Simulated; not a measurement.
# LaN (P4/nmm): notebook

The runs below take LaN through band structure, with PBEsol.

All numbers are computed with an electronic-structure code; they aren't measurements. Logs are shortened: lines on timing, memory, paths and dates and some standing lists are left out, and cuts for length are marked.

### 1 Starting point

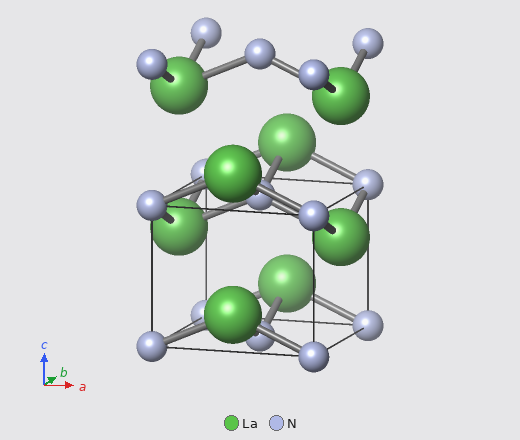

The structure, seen slightly off an axis (lanthanum green, nitrogen light blue).

The cell comes from a database or a generator and needn't be the stable form of this composition.

### 2 Band structure, PBEsol

input.yaml reads:

```yaml
crystal:
  lattice:
    - [4.458485, 0.0, 0.0]
    - [0.0, 4.458485, 0.0]
    - [0.0, 0.0, 3.756109]
  atoms:
    - { symbol: La, position: [0.0, 0.5, 0.73851] }
    - { symbol: La, position: [0.5, 0.0, 0.26149] }
    - { symbol: "N", position: [0.0, 0.0, 0.0] }
    - { symbol: "N", position: [0.5, 0.5, 0.0] }
kpoints:
  mp_grid: { grid: [6, 6, 7] }
  band_path:
    path:
      - [0.0, 0.0, 0.0]
      - [0.0, 0.5, 0.0]
      - [0.5, 0.5, 0.0]
      - [0.0, 0.0, 0.0]
      - [0.0, 0.0, 0.5]
      - [0.0, 0.5, 0.5]
      - [0.5, 0.5, 0.5]
      - [0.0, 0.0, 0.5]
    npoints: 12
scf:
  occupations: { method: fermi_dirac, width: 0.05 }
hamiltonian:
  xc: pbesol
  pseudopotentials: { kind: all_electron, lapw: { basis_error: 0.002 } }
output:
  forces: true
  stress: true
  eigenvalues: true
```

Potentials or basis: all-electron LAPW, scalar-relativistic.

Started as:

```bash
> dft run input.yaml --threads 4 --pin off --max-ram 12288MiB --backend cpu --events-out ev --progress --plain --runs-dir out
```

Output:

```text
Warning: RAYON_NUM_THREADS=4 ignored (pool sized by the plan → 4); use --threads N
LAPW: plane waves up to 7.795 Å⁻¹, error target 2.0e-3 eV per atom; small_component_spin mean_spin; N in spheres of 1.113 Å, 7 of its electrons in bands, Dirac shells []; La in spheres of 1.323 Å, 29 of its electrons in bands, Dirac shells [] (how accurate: hamiltonian.pseudopotentials.lapw.basis_error, Limitations)
Engine: dft, x86_64-unknown-linux-gnu
Pseudopotentials: kind: all_electron
Pseudopotential: La, LAPW, valence charge 29, lapw/all_electron/scalar/gaussian/La, Koelling and Harmon's equation, gaussian nucleus
Pseudopotential: N, LAPW, valence charge 7, lapw/all_electron/scalar/gaussian/N, Koelling and Harmon's equation, gaussian nucleus
Functional definition: PBEsol
  exchange = pbesol_x
  correlation = pbesol_c
Crystal: 4 atoms, lattice volume = 74.664 Å³
Basis set: ecut = 231.52885541943886 eV, 593 PW (Γ), exchange–correlation at level 2
Bands: 44, of which v1, the nominal top of the filled ones, is band 36 counted from 1 (35 counted from 0)
Symmetry: 16 space group operations
Space group: P4/nmm (ITA 129), of the structure as read, at distance tolerance 4.2e-5 Å
k-points: 40 of 252
Non-local potential: La, projectors of the file, none
Non-local potential: N, projectors of the file, none
Initial density: superposition of atomic densities (chi_scale 0.1, normalization cell, long waves kept (reshape's long-wave potential 0.00 eV rms))
Initial wavefunctions: plane waves of lowest kinetic energy (no species holds an atomic orbital)
Functional: x = pbesol(κ = 0.804, μ = 0.12345679012345678), c = pbesol(β = 0.046)
iter 1 solved again at ethr=1.94e-2 eV; its pass at ethr=1.00e-1 eV (dr2=1.40e1 eV) is discarded
SCF iter   1: F=—  HF=-465018.432368 eV  |F-HF|=—  |Δ(HF+E_count)|=         —  Δρ=9.91e-2  dr2=1.40e1  ethr=1.94e-2  ⟨swp⟩=2.0  Hψ=11558  notcnv=0
preconditioner: auto → Resta (q_TF=auto, 2.712 Å⁻¹)  ε∞=4.0  [insulator: Δε(μ)=4.105 eV  Ē_g=13.202 eV  σ=0.050 eV  W_gap=1.00  n_scr=26 (ndim 8)  ℏωp=22.7 eV  f_vac=0.000  D(μ)=0.00/eV (n_scr^D=0)  ε∞_Penn≈4.0]
iter 2 solved again at ethr=1.94e-3 eV; its pass at ethr=1.94e-2 eV (dr2=1.40e0 eV) is discarded
SCF iter   2: F=—  HF=-465014.805427 eV  |F-HF|=—  |Δ(HF+E_count)|=    3.63e0  Δρ=4.04e-2  dr2=1.40e0  ethr=1.94e-3  ⟨swp⟩=2.0  Hψ=9558  notcnv=0
SCF iter   3: F=—  HF=-465013.360630 eV  |F-HF|=—  |Δ(HF+E_count)|=    1.44e0  Δρ=2.65e-2  dr2=1.14e0  ethr=1.94e-3  ⟨swp⟩=3.8  Hψ=6300  notcnv=0
SCF iter   4: F=—  HF=-465013.182513 eV  |F-HF|=—  |Δ(HF+E_count)|=         —  Δρ=6.87e-3  dr2=4.49e-2  ethr=1.59e-3  ⟨swp⟩=3.3  Hψ=6033  notcnv=0
the basis was enlarged: its passes take 713.0 KiB over the memory plan, 4 of 4 planned eigensolver slots
SCF iter   5: F=—  HF=-465013.142386 eV  |F-HF|=—  |Δ(HF+E_count)|=   4.01e-2  Δρ=6.90e-3  dr2=6.26e-2  ethr=6.24e-5  ⟨swp⟩=3.0  Hψ=6203  notcnv=0
SCF iter   6: F=—  HF=-465013.120597 eV  |F-HF|=—  |Δ(HF+E_count)|=   2.18e-2  Δρ=1.04e-3  dr2=1.68e-3  ethr=6.24e-5  ⟨swp⟩=3.0  Hψ=6256  notcnv=0
SCF iter   7: F=—  HF=-465013.120355 eV  |F-HF|=—  |Δ(HF+E_count)|=   2.42e-4  Δρ=4.70e-4  dr2=3.08e-4  ethr=2.33e-6  ⟨swp⟩=2.0  Hψ=5560  notcnv=0
SCF iter   8: F=—  HF=-465013.120332 eV  |F-HF|=—  |Δ(HF+E_count)|=   2.39e-5  Δρ=9.91e-5  dr2=1.30e-5  ethr=4.28e-7  ⟨swp⟩=3.0  Hψ=5791  notcnv=0
SCF iter   9: F=—  HF=-465013.120322 eV  |F-HF|=—  |Δ(HF+E_count)|=   9.67e-6  Δρ=7.76e-5  dr2=9.93e-6  ethr=1.80e-8  ⟨swp⟩=2.0  Hψ=5561  notcnv=0
SCF iter  10: F=—  HF=-465013.120319 eV  |F-HF|=—  |Δ(HF+E_count)|=   2.54e-6  Δρ=1.02e-5  dr2=1.63e-7  ethr=1.38e-8  ⟨swp⟩=3.0  Hψ=5670  notcnv=0
SCF iter  11: F=-465013.120320 eV  HF=-465013.120320 eV  |F-HF|=1.86e-9  |Δ(HF+E_count)|=   4.83e-7  Δρ=2.02e-6  dr2=2.56e-9  ethr=2.27e-10  ⟨swp⟩=3.0  Hψ=5791  notcnv=0
SCF 1 converged in 11 iterations: F = -465013.120320 eV  dr2 = 2.56e-9
the search or the solves at the SCF's close seem to have found levels that the self-consistency loop had missed (the run counts 1). By its estimate they hold under 1e-12 electrons; where the run keeps them, the occupations were computed again with them
NSCF: frozen V_eff on 85 k-points
SCF converged after 11 iterations
Free energy (F): -465013.120320 eV
Harris-Foulkes:  -465013.120320 eV  (|F-HF|=1.86e-9)
Internal energy: -465013.120320 eV  (E = F + TS)
E sigma→0 (E₀):  -465013.120320 eV
Fermi energy:    15.493302 eV
--- Per-component energies (eV) ---
  E_band       = -6027.172958
  E_kinetic    = 496387.631569
  E_xc         = -11286.952430
  E_electrostatic = -950113.799458  (all electrons and nuclei)
  E_smearing   = -0.000000  (= −TS)
  E_closure    = 0.000000  (closes the sum)
  E_atoms      = -464980.169633  (free atoms, spherical and without spin; not in F)
  Σ components = -465013.120320   (vs F -465013.120320, Δ=0.00e0)
  Basis errors (estimates in eV, not in F): energy 1.0e-3 per atom: plane waves 9.3e-4 (5.4e-4 summed), levels above the bands 2.6e-25, relativity 5.1e-8, radial functions 1.2e-4, core shells 7.2e-9; eigenvalues (radial functions only) 3.8e-6; not estimated: angular momenta, meshes, grids; target (lapw.basis_error) 2.0e-3; muffin-tin radii N 1.113 Å, La 1.323 Å
--- Forces (eV/Å), atoms counted from 1 ---
  atom   1  La    -0.00000000     0.00000000     0.14296947
  atom   2  La     0.00000000     0.00000000    -0.14296947
  atom   3  N     -0.00000000     0.00000000     0.00000000
  atom   4  N      0.00000000     0.00000000    -0.00000000
  max |Σ_I F_I| component: 0.00e0 eV/Å
--- Stress (GPa, compression-positive) ---
       -4.523554       0.000000       0.000000
        0.000000      -4.523554       0.000000
        0.000000       0.000000      -3.276464
  P = ⅓ Tr σ = -4.1079 GPa (-41.079 kbar)
--- Band table (eV; the first three rows and the last of 40) ---
  k-point 0: bands = ["-358.7610", "-358.7610", "-242.5161", "-242.5161", "-176.2594", "-176.2594", "-176.1877", "-176.1877", "-176.1877", "-176.1877", "-80.4154", "-80.4154", "-80.3893", "-80.3893", "-80.3891", "-80.3891", "-80.3560", "-80.3558", "-80.3284", "-80.3283", "-16.6133", "-16.2086", "-0.9222", "-0.9222", "-0.7861", "0.2895", "0.2895", "0.3861", "2.4468", "3.2395", "11.7578", "13.4684", "13.4684", "13.5353", "14.3868", "14.3868", "16.2836", "16.3358", "17.1826", "17.9505", "17.9774", "17.9774", "18.1144", "18.1271"]
  k-point 1: bands = ["-358.7610", "-358.7610", "-242.5161", "-242.5161", "-176.2594", "-176.2594", "-176.1877", "-176.1877", "-176.1877", "-176.1877", "-80.4154", "-80.4154", "-80.3893", "-80.3893", "-80.3892", "-80.3892", "-80.3560", "-80.3559", "-80.3284", "-80.3283", "-16.5814", "-16.2153", "-0.9314", "-0.8515", "-0.8515", "0.1494", "0.2460", "0.2460", "2.4837", "3.4075", "11.8689", "13.0818", "13.2561", "13.2561", "14.2280", "14.2280", "16.4065", "16.5864", "17.5654", "17.9261", "18.0521", "18.0521", "18.0641", "18.2246"]
  k-point 2: bands = ["-358.7610", "-358.7610", "-242.5161", "-242.5161", "-176.2594", "-176.2594", "-176.1877", "-176.1877", "-176.1877", "-176.1877", "-80.4154", "-80.4154", "-80.3893", "-80.3893", "-80.3892", "-80.3892", "-80.3560", "-80.3559", "-80.3284", "-80.3284", "-16.4976", "-16.2420", "-1.2316", "-0.6567", "-0.6567", "-0.3173", "0.1120", "0.1120", "2.5694", "3.7241", "11.9180", "12.3045", "12.9013", "12.9013", "13.7990", "13.7990", "16.7424", "17.2111", "17.9098", "18.0730", "18.2486", "18.2486", "18.2613", "18.4133"]
  k-point 39: bands = ["-358.7610", "-358.7610", "-242.5161", "-242.5161", "-176.2594", "-176.2594", "-176.1877", "-176.1877", "-176.1877", "-176.1877", "-80.4153", "-80.4153", "-80.3892", "-80.3892", "-80.3892", "-80.3892", "-80.3559", "-80.3559", "-80.3284", "-80.3284", "-16.3135", "-16.3135", "-1.5339", "-1.5339", "-0.7786", "-0.7786", "-0.3934", "-0.3934", "4.8835", "4.8835", "12.9311", "12.9311", "13.4097", "13.4097", "13.4796", "13.4796", "17.4508", "17.4508", "17.4532", "17.4532", "18.1832", "18.1832", "18.1938", "18.1938"]
```

Run time: 24 s. Hardware: 4 threads of Intel Xeon at 2.50GHz (Skylake/Cascade Lake), shared host; peak memory 0.47 GiB.

What came out:

```
Free energy             : -465013.1203 eV
Pressure                : -4.1 GPa
Largest force           : 0.143 eV/Å
Band gap on the k mesh  : 1.63 eV, indirect (least direct gap 1.90 eV)
Band gap along the path : 1.60 eV, indirect (least direct gap 1.90 eV)
```

Forces in eV/Å, atoms in the order of the input:
```
La   0.000  0.000  0.143
La   0.000  0.000 -0.143
N    0.000  0.000  0.000
N    0.000  0.000  0.000
```

Stress tensor (GPa, compression positive):
```
-4.52  0.00  0.00
 0.00 -4.52  0.00
 0.00  0.00 -3.28
```

Levels at the corners of the path, in eV from the valence-band top:
```csv
point,band 32,band 33,band 34,band 35,band 36,band 37,band 38,band 39,band 40,band 41
Γ,-1.21,-1.21,-1.15,-0.30,-0.30,1.60,1.65,2.50,3.27,3.29
X,-2.07,-1.15,-1.15,-1.03,-1.03,1.77,1.77,2.68,2.68,2.90
M,-3.03,-1.44,-1.44,-0.60,-0.60,1.75,1.75,2.37,2.37,3.43
Γ,-1.21,-1.21,-1.15,-0.30,-0.30,1.60,1.65,2.50,3.27,3.29
Z,-2.90,-1.99,-1.99,-1.34,-1.34,2.63,2.85,3.34,3.49,3.62
R,-2.37,-2.00,-2.00,-1.31,-1.31,3.18,3.18,3.50,3.50,3.56
A,-1.69,-1.26,-1.26,-1.22,-1.22,2.75,2.75,2.77,2.77,3.49
Z,-2.90,-1.99,-1.99,-1.34,-1.34,2.63,2.85,3.34,3.49,3.62
```

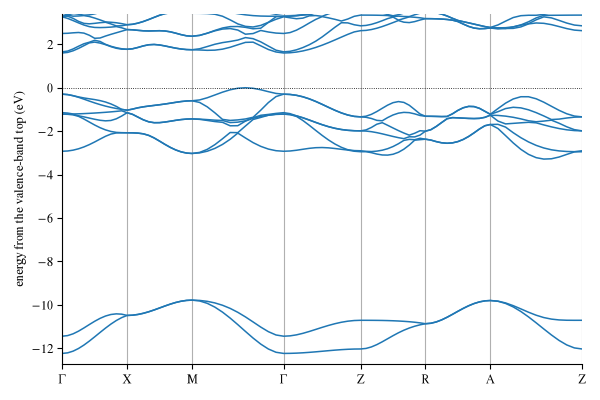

Bands along the path. Deeper bands lie below the picture.

Caveat: spin-orbit coupling is left out, which moves the levels of the heavy elements. PBEsol gaps usually lie below the measured ones, often by a third to a half.

### 3 Band structure, PBEsol

Edit input.yaml of step 2 so:

```diff
@@ -27,3 +27,6 @@
   xc: pbesol
-  pseudopotentials: { kind: all_electron, lapw: { basis_error: 0.002 } }
+  pseudopotentials:
+    kind: all_electron
+    lapw: { basis_error: 0.002 }
+    relativity: none
 output:
```

Potentials or basis: all-electron LAPW, non-relativistic.

Started as:

```bash
> dft run input.yaml --threads 4 --pin off --max-ram 12288MiB --backend cpu --events-out ev --progress --plain --runs-dir out
```

Wall time 25 s (4 threads of Intel Xeon at 2.50GHz (Skylake/Cascade Lake), shared host); peak memory 0.46 GiB.

The run converged. Its results:

| Item | Value |
| --- | --- |
| Free energy | -450357.3572 eV |
| Pressure | -4.3 GPa |
| Largest force | 0.085 eV/Å |
| Band gap on the k mesh | 1.60 eV, indirect (least direct gap 1.69 eV) |
| Band gap along the path | 1.58 eV, indirect (least direct gap 1.65 eV) |

Forces in eV/Å, atoms in the order of the input:
```
La   0.000  0.000 -0.085
La   0.000  0.000  0.085
N    0.000  0.000  0.000
N    0.000  0.000  0.000
```

Stress tensor (GPa, compression positive):
```
-5.07  0.00  0.00
 0.00 -5.07  0.00
 0.00  0.00 -2.65
```

Levels at the corners of the path, in eV from the valence-band top:
| point | band 32 | band 33 | band 34 | band 35 | band 36 | band 37 | band 38 | band 39 | band 40 | band 41 |
| --- | --- | --- | --- | --- | --- | --- | --- | --- | --- | --- |
| Γ | -1.07 | -0.98 | -0.98 | -0.32 | -0.32 | 1.58 | 1.70 | 1.77 | 1.88 | 1.88 |
| X | -1.81 | -0.99 | -0.99 | -0.85 | -0.85 | 1.80 | 1.80 | 1.85 | 1.85 | 1.91 |
| M | -2.42 | -1.40 | -1.40 | -0.62 | -0.62 | 1.65 | 1.65 | 1.95 | 1.95 | 2.13 |
| Γ | -1.07 | -0.98 | -0.98 | -0.32 | -0.32 | 1.58 | 1.70 | 1.77 | 1.88 | 1.88 |
| Z | -2.44 | -1.71 | -1.71 | -1.31 | -1.31 | 1.70 | 1.80 | 1.86 | 2.02 | 2.09 |
| R | -2.20 | -1.72 | -1.72 | -1.11 | -1.11 | 1.87 | 1.87 | 1.99 | 1.99 | 2.22 |
| A | -1.32 | -1.26 | -1.26 | -0.98 | -0.98 | 1.93 | 1.93 | 2.07 | 2.07 | 2.11 |
| Z | -2.44 | -1.71 | -1.71 | -1.31 | -1.31 | 1.70 | 1.80 | 1.86 | 2.02 | 2.09 |

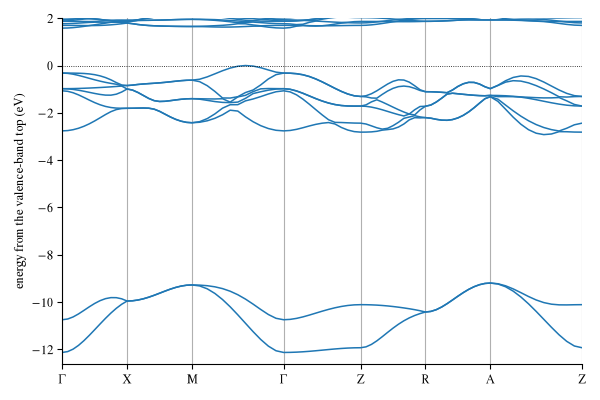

Bands along the path. Deeper bands lie below the picture.

Caveat: relativity is left out, which matters for the heavier elements; spin-orbit coupling is left out, which moves the levels of the heavy elements. As with any semilocal functional, this PBEsol gap is likely too small.
